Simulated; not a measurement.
## Single-point calculation, with input and output: Ni₅Ge₃ (part 1 of 2)

System: Ni₅Ge₃ (C2/c, 16 atoms in the cell).
Method: DFT r2SCAN, scalar-relativistic, plane waves, PAW, no spin polarisation.

The structure derives from a Materials Project entry. It belongs to a series of runs on one base structure; here: the database's cell and atoms.

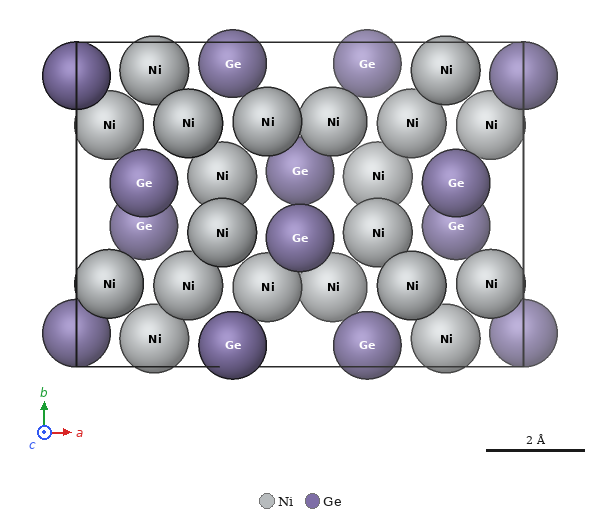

Figure 1. The structure as given in the input (spheres-only view of the cell 2 times as large as that of the calculation, set on its symmetry axes, along the c axis). An atom can appear more than once, as a periodic image.

The input
```yaml
crystal:
  lattice:
    - [5.3584823027, -3.33698294, 0.0]
    - [5.3584823027, 3.33698294, 0.0]
    - [-3.2392424629, 0.0, 5.4118919078]
  atoms:
    - { symbol: Ni, position: [0.32828575, 0.81771346, 0.14574645] }
    - { symbol: Ni, position: [0.18228654, 0.67171425, 0.35425355] }
    - { symbol: Ni, position: [0.67171425, 0.18228654, 0.85425355] }
    - { symbol: Ni, position: [0.81771346, 0.32828575, 0.64574645] }
    - { symbol: Ni, position: [0.0, 0.5, 0.5] }
    - { symbol: Ni, position: [0.5, 0.0, 0.0] }
    - { symbol: Ni, position: [0.26072137, 0.08735445, 0.58547177] }
    - { symbol: Ni, position: [0.91264555, 0.73927863, 0.91452823] }
    - { symbol: Ni, position: [0.73927863, 0.91264555, 0.41452823] }
    - { symbol: Ni, position: [0.08735445, 0.26072137, 0.08547177] }
    - { symbol: Ge, position: [0.10305281, 0.89694719, 0.75] }
    - { symbol: Ge, position: [0.89694719, 0.10305281, 0.25] }
    - { symbol: Ge, position: [0.41524617, 0.28353932, 0.45086446] }
    - { symbol: Ge, position: [0.71646068, 0.58475383, 0.04913554] }
    - { symbol: Ge, position: [0.58475383, 0.71646068, 0.54913554] }
    - { symbol: Ge, position: [0.28353932, 0.41524617, 0.95086446] }
basis:
  ecutwfc: 500
kpoints:
  mp_grid: { grid: [8, 8, 8] }
hamiltonian:
  xc: r2scan
scf:
  occupations: { method: gaussian, width: 0.1 }
output:
  forces: true
  stress: true
  eigenvalues: true
  populations: true
```

Run on 4 threads of Intel Xeon @ 2.50GHz (Skylake/Cascade Lake), 189 GiB of memory available, shared host.

Run as:
```bash
dft run input.yaml --threads 4 --pin off --max-ram 10240MiB --backend cpu --events-out ev --progress --plain --runs-dir out
```

Log
```
Engine: dft, x86_64-unknown-linux-gnu
Pseudopotentials: kind: paw
Pseudopotential: Ni, paw, valence charge 18, recommended cutoff 500 eV (meta_gga), Ni.paw
Pseudopotential: Ge, paw, valence charge 14, recommended cutoff 500 eV (meta_gga), Ge.paw
Functional definition: r2SCAN
  parameter k0 = 0.174
  parameter k1 = 0.065
  parameter a1 = 4.9479
  exchange = r2scan_x(k0 = k0, k1 = k1, a1 = a1)
  correlation = r2scan_c
Crystal: 16 atoms, lattice volume = 193.542 Å³
Basis set: ecut = 500 eV, 4911 PW (Γ), exchange–correlation on 192×192×192 points (64 copies of the dense FFT grid, shifted against one another)
Bands: 159, of which v1, the nominal top of the filled ones, is band 132 counted from 1 (131 counted from 0)
Symmetry: 4 space group operations
Space group: C2/c (ITA 15), of the structure as read, at distance tolerance 5.8e-5 Å
k-points: 150 of 512
Non-local potential: Ni, projectors of the file, l = 0: 3, l = 1: 2, l = 2: 3, l = 3: 1
Non-local potential: Ge, projectors of the file, l = 0: 2, l = 1: 2, l = 2: 3, l = 3: 1
PAW form: soft (Blöchl's): semilocal exchange-correlation on the pseudo side does not see the compensation charge
PAW frozen core: Ni, regenerated for the run's functional (the file was generated under x = pbe(κ = 0.804, μ = 0.2195149727645171), c = pbe(β = 0.06672455060314922))
PAW frozen core: Ge, regenerated for the run's functional (the file was generated under x = pbe(κ = 0.804, μ = 0.2195149727645171), c = pbe(β = 0.06672455060314922))
PAW one-centre angular grid: Ni, 590 points (default); XC on 160 Gauss nodes
PAW one-centre angular grid: Ge, 590 points (default); XC on 160 Gauss nodes
Initial density: superposition of atomic densities (neutral atoms: chi_scale 0, normalization atom), corrected by the library's trained network
Initial wavefunctions: pseudopotential atomic-orbital guess
Functional: x = r2scan, c = r2scan; τ floored in thin density (d = 2e-4 eV/Å³)
SCF iter   1: F=—  HF=-84274.071932 eV  |F-HF|=—  |Δ(HF+E_count)|=         —  Δρ=2.69e-2  dr2=9.72e-1  dr2_τ=4.76e-1  ethr=1.77e-3  ⟨swp⟩=5.3  Hψ=82178  notcnv=0  defer=1737
preconditioner: auto → Kerker (q_TF=auto, 2.873 Å⁻¹)  [metal: Δε(μ)=0.000 eV  Ē_g=15.774 eV  σ=0.100 eV  W_gap=0.00  n_scr=64 (ndim 8)  ℏωp=36.2 eV  f_vac=0.004  D(μ)=8.64/eV (n_scr^D=64)]
SCF iter   2: F=—  HF=-84274.721475 eV  |F-HF|=—  |Δ(HF+E_count)|=   6.50e-1  Δρ=1.52e-2  dr2=2.73e-1  dr2_τ=7.32e-3  ethr=3.68e-4  ⟨swp⟩=2.8  Hψ=45753  notcnv=0  defer=2812
SCF iter   3: F=—  HF=-84274.707836 eV  |F-HF|=—  |Δ(HF+E_count)|=   1.36e-2  Δρ=1.72e-2  dr2=4.24e-1  dr2_τ=1.69e-3  ethr=1.03e-4  ⟨swp⟩=2.0  Hψ=40294  notcnv=0  defer=2812
SCF iter   4: F=—  HF=-84274.682372 eV  |F-HF|=—  |Δ(HF+E_count)|=   2.55e-2  Δρ=6.97e-3  dr2=7.20e-2  dr2_τ=4.80e-4  ethr=1.03e-4  ⟨swp⟩=2.0  Hψ=26356  notcnv=0  defer=2812
SCF iter   5: F=—  HF=-84274.673112 eV  |F-HF|=—  |Δ(HF+E_count)|=   9.26e-3  Δρ=1.45e-3  dr2=2.96e-3  dr2_τ=1.32e-4  ethr=2.73e-5  ⟨swp⟩=1.9  Hψ=26704  notcnv=0  defer=2812
SCF iter   6: F=—  HF=-84274.674602 eV  |F-HF|=—  |Δ(HF+E_count)|=   1.49e-3  Δρ=1.97e-3  dr2=5.65e-3  dr2_τ=3.07e-5  ethr=1.12e-6  ⟨swp⟩=2.0  Hψ=38913  notcnv=0  defer=2806
SCF iter   7: F=—  HF=-84274.674998 eV  |F-HF|=—  |Δ(HF+E_count)|=   3.97e-4  Δρ=9.08e-4  dr2=1.41e-3  dr2_τ=9.91e-6  ethr=1.12e-6  ⟨swp⟩=2.0  Hψ=28066  notcnv=0  defer=2806
SCF iter   8: F=—  HF=-84274.675314 eV  |F-HF|=—  |Δ(HF+E_count)|=   3.16e-4  Δρ=3.71e-4  dr2=3.60e-4  dr2_τ=2.78e-6  ethr=5.35e-7  ⟨swp⟩=1.5  Hψ=29708  notcnv=0  defer=2806
SCF iter   9: F=—  HF=-84274.675356 eV  |F-HF|=—  |Δ(HF+E_count)|=   4.17e-5  Δρ=1.53e-4  dr2=6.97e-5  dr2_τ=2.49e-7  ethr=1.37e-7  ⟨swp⟩=2.0  Hψ=29899  notcnv=0  defer=2806
SCF iter  10: F=—  HF=-84274.675173 eV  |F-HF|=—  |Δ(HF+E_count)|=   1.83e-4  Δρ=6.72e-5  dr2=9.05e-6  dr2_τ=4.08e-8  ethr=2.64e-8  ⟨swp⟩=2.0  Hψ=36101  notcnv=0  defer=2806
SCF iter  11: F=—  HF=-84274.675172 eV  |F-HF|=—  |Δ(HF+E_count)|=   4.70e-7  Δρ=3.21e-5  dr2=1.62e-6  dr2_τ=1.15e-8  ethr=3.43e-9  ⟨swp⟩=2.0  Hψ=34348  notcnv=0  defer=2806
SCF iter  12: F=—  HF=-84274.675172 eV  |F-HF|=—  |Δ(HF+E_count)|=   6.33e-8  Δρ=4.06e-5  dr2=2.48e-6  dr2_τ=7.98e-9  ethr=6.14e-10  ⟨swp⟩=2.0  Hψ=36230  notcnv=0  defer=2806
SCF iter  13: F=—  HF=-84274.675172 eV  |F-HF|=—  |Δ(HF+E_count)|=   1.38e-7  Δρ=1.06e-5  dr2=2.03e-7  dr2_τ=1.38e-9  ethr=6.14e-10  ⟨swp⟩=2.0  Hψ=25305  notcnv=0  defer=2806
SCF iter  14: F=-84274.675172 eV  HF=-84274.675172 eV  |F-HF|=1.96e-8  |Δ(HF+E_count)|=   9.53e-9  Δρ=3.87e-6  dr2=3.54e-8  dr2_τ=2.59e-10  ethr=3.79e-11  ⟨swp⟩=9.4  Hψ=115822  notcnv=0
SCF 1 converged in 14 iterations: F = -84274.675172 eV  dr2 = 3.54e-8
  greatest PAW one-centre occupation: 1.001 electrons in one spin orbital (limit 2), on the Ni atom at site 4 (counted from 0), in its partial waves of l = 1
```

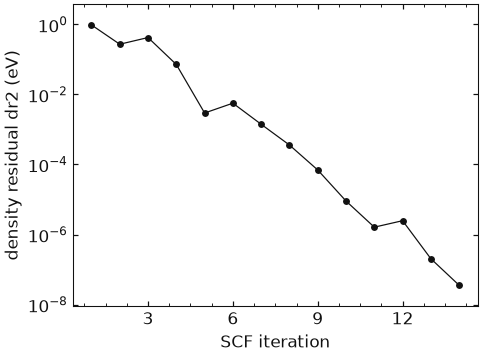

Figure 2. Convergence of the self-consistent field: density residual dr2 against the SCF iteration. The residual falls almost steadily, with no more than small rises.

```
SCF converged after 14 iterations
Free energy (F): -84274.675172 eV
Harris-Foulkes:  -84274.675172 eV  (|F-HF|=1.96e-8)
Internal energy: -84274.630536 eV  (E = F + TS)
E sigma→0 (E₀):  -84274.652854 eV
Entropy (-TS):   -0.044636 eV (-2.790 meV/atom)
Fermi energy:    17.070951 eV
--- Per-component energies (eV) ---
  E_band       = -3542.511984
  E_kinetic    = 3526.796558
  E_local      = -48966.336439  (includes V_loc(G=0)·N_el)
  E_nonlocal   = 8970.661846
  E_hartree    = 21026.425638
  E_xc         = -1210.110480
  E_vxc        = -1590.200259  (∫ρ·V_xc dr)
  E_paw        = -28694.341221  (= ΣΔE_a)
  E_vpaw       = -7647.243908  (= ΣTr[D̂ρ^β])
  E_aug_tail   = 0.002394  (compensation charges beyond the density's cutoff)
  E_vtau       = 110.962741  (kinetic-family band-sum trace: ∫τ·v_τ [+ j·A + Jᵃ·Aᵃ] dr)
  E_ewald      = -38918.213552
  E_core_change = -9.515280  (= ΣΔE_core)
  E_smearing   = -0.044636  (= −TS)
  E_closure    = 0.000000  (closes the sum)
  Σ components = -84274.675172   (vs F -84274.675172, Δ=0.00e0)
--- Forces (eV/Å), atoms counted from 1 ---
  atom   1  Ni    -0.00351613    -0.02673409    -0.00678883
  atom   2  Ni     0.00351613    -0.02673409     0.00678883
  atom   3  Ni     0.00351613     0.02673409     0.00678883
  atom   4  Ni    -0.00351613     0.02673409    -0.00678883
  atom   5  Ni     0.00000000     0.00000000     0.00000000
  atom   6  Ni     0.00000000    -0.00000000     0.00000000
  atom   7  Ni     0.01218683    -0.01087759     0.01588056
  atom   8  Ni    -0.01218683    -0.01087759    -0.01588056
  atom   9  Ni    -0.01218683     0.01087759    -0.01588056
  atom  10  Ni     0.01218683     0.01087759     0.01588056
  atom  11  Ge     0.00000000    -0.00756955     0.00000000
  atom  12  Ge     0.00000000     0.00756955     0.00000000
  atom  13  Ge    -0.00543014    -0.01581171     0.00517741
  atom  14  Ge     0.00543014    -0.01581171    -0.00517741
  atom  15  Ge     0.00543014     0.01581171    -0.00517741
  atom  16  Ge    -0.00543014     0.01581171     0.00517741
  max |Σ_I F_I| component: 1.39e-17 eV/Å
--- Stress (GPa, compression-positive) ---
        0.138055       0.000000      -0.032245
        0.000000       0.037289       0.000000
       -0.032246       0.000000       0.096373
  P = ⅓ Tr σ = 0.0906 GPa (0.906 kbar)
--- Band table (eV; the first three rows and the last of 150) ---
  k-point 0: bands = ["-89.9461", "-89.9452", "-89.9452", "-89.9450", "-89.8661", "-89.8656", "-89.8609", "-89.8607", "-89.7617", "-89.7615", "-48.9728", "-48.9699", "-48.9669", "-48.9643", "-48.9203", "-48.9180", "-48.9139", "-48.9101", "-48.8752", "-48.8669", "-48.8311", "-48.8240", "-48.8147", "-48.8133", "-48.8099", "-48.8045", "-48.8006", "-48.7919", "-48.7855", "-48.7786", "-48.7759", "-48.7737", "-48.7685", "-48.7654", "-48.7575", "-48.7573", "-48.7272", "-48.7201", "-48.5771", "-48.5749",
      "-8.4090", "-8.4047", "-8.4046", "-8.4011", "-8.4006", "-8.3949", "-8.3918", "-8.3889", "-8.3820", "-8.3770", "-8.3759", "-8.3739", "-8.3661", "-8.3611", "-8.3580", "-8.3554", "-8.3553", "-8.3503", "-8.3475", "-8.3468", "-8.3446", "-8.3435", "-8.3330", "-8.3314", "-8.3290", "-8.3272", "-8.3199", "-8.3186", "-8.3086", "-8.3068", "3.6303", "7.2571", "7.3045", "7.3138", "7.3667", "8.2125", "10.5799", "10.6043", "10.6787", "10.8882",
      "10.9066", "11.1180", "11.1991", "12.1301", "12.3795", "12.4334", "12.4678", "13.1712", "13.1905", "13.3871", "13.5711", "13.6574", "13.7355", "13.7851", "13.8031", "13.9433", "13.9576", "13.9740", "14.3029", "14.3034", "14.3105", "14.3187", "14.5017", "14.5400", "14.5493", "14.6380", "14.8468", "14.9464", "14.9843", "15.3385", "15.3643", "15.3653", "15.3900", "15.4099", "15.4618", "15.4801", "15.4966", "15.6014", "15.6500", "15.7012",
      "15.7110", "15.8077", "15.8160", "15.8426", "15.8904", "15.8990", "15.9258", "15.9732", "16.1488", "16.4001", "16.7784", "16.7933", "16.9239", "16.9522", "17.1714", "19.7763", "20.0576", "20.1943", "20.2612", "20.3919", "20.8569", "21.0033", "21.0320", "21.5653", "22.2437", "22.7811", "22.8269", "23.1539", "24.3132", "24.3220", "25.8250", "25.9035", "26.0601", "26.0876", "26.1871", "26.1949", "26.5580", "26.7279", "26.8171"]
```

Cost: the r2SCAN single point behind this (16 atoms in its input) took 6 min of wall time on 4 threads of Intel Xeon at 2.5 GHz (Skylake/Cascade Lake). The machine was shared with other jobs. The program was a development build.
